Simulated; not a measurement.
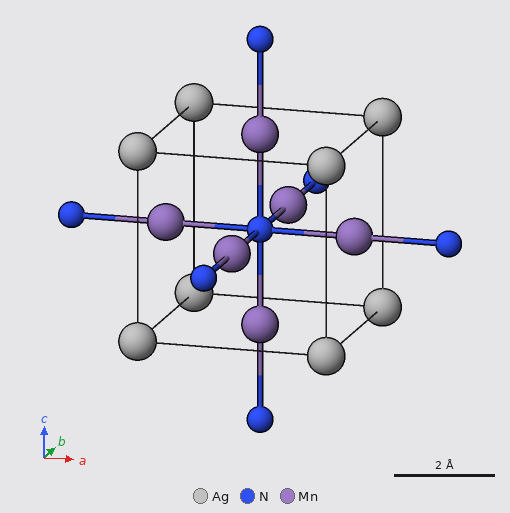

Structure drawing (ball-and-stick), viewed slightly off an axis. The lines enclose the simulation cell; boundary atoms appear with their images. The bonded neighbours beyond the faces are included.

```
CELL_PARAMETERS angstrom
3.97339 0.00000 0.00000
0.00000 3.97339 0.00000
0.00000 0.00000 3.97339
ATOMIC_POSITIONS crystal
Ag 0.00000 0.00000 0.00000
N 0.50000 0.50000 0.50000
Mn 0.00000 0.50000 0.50000
Mn 0.50000 0.00000 0.50000
Mn 0.50000 0.50000 0.00000
```

The numbers come from an electronic-structure code, DFT, PAW plane waves, r2SCAN, using a kinetic-energy cutoff of 500 eV, a 6×6×6 sampling of the Brillouin zone, Methfessel-Paxton smearing of 0.085 eV, collinear spins. The state is ferromagnetic.

State the Bader charges by element.

Answer. Mn +0.88 e; Ag -0.95 e; N -1.67 e.

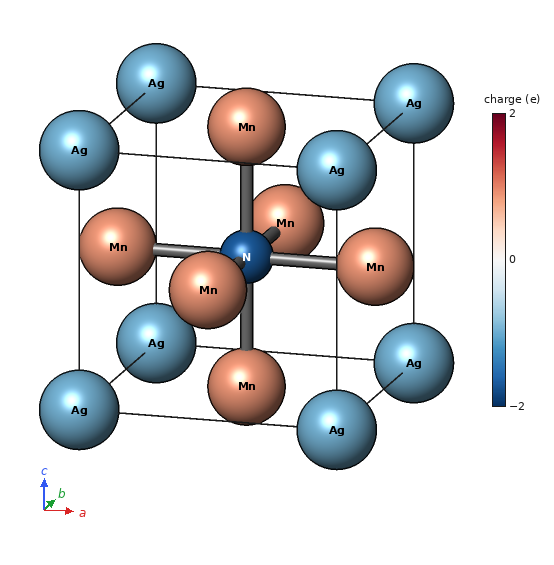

The atoms coloured by those charges.

The geometry is that of a structure as deposited in the Crystallography Open Database, scaled to 96.6 % of the listed volume, without relaxation. The program was used for an electronic-structure calculation on it.

At this level of theory the cell isn't at rest (compressed, at 6 GPa), so its distances can differ from those at equilibrium, the more so the softer the solid, and its magnetic state may change on relaxation.

The run behind this (5 atoms in its input) took 66 s of wall time on one thread (processor not recorded). The program was a development build.
